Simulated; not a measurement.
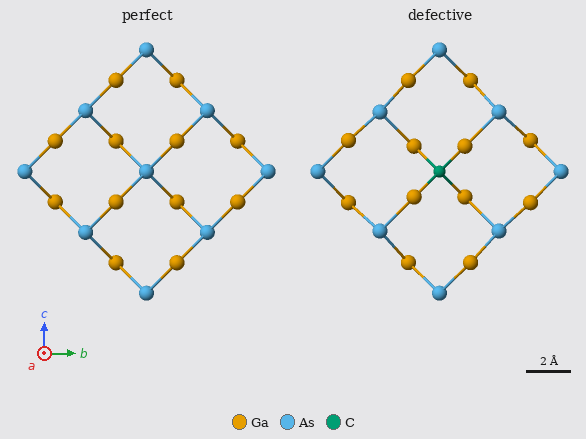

Left: perfect GaAs. Right: the same region with one point defect, after relaxing the atoms in a supercell of 32 sites. Style: ball-and-stick. Shown: the atoms within 6.0 Å of one point, in a slice 4.2 Å thick across the line of sight, along the a axis.

Computed with DFT PBEsol, scalar-relativistic, plane waves, PAW. Settings: plane-wave cutoff 420 eV; k-point mesh 3 × 3 × 3; occupations gaussian; smearing width 0.02 eV; collinear spin. The cell is small and the k-mesh coarse, so the numbers are rough. The axes drawn are those of the host's conventional cell.

Q: Which defect is it?

A: An arsenic atom is replaced by carbon.

The charge state of the cell is 0.

Q: How does the lattice respond?

A: In the host the As atom has 4 Ga at 2.45 Å; the C atom ends with 4 Ga at 2.04 Å. Of the host's atoms, a gallium atom moves furthest from its site, by 0.41 Å.

Wall time of the runs with 32 atoms in the input, where recorded: PBEsol single point, 18 s; PBEsol relaxation, 15 min. They ran on 4 threads of Intel Xeon 6975P-C (Granite Rapids). Each time covers all that its run computed. The machines were shared, so the times are rough. The program was a development build.
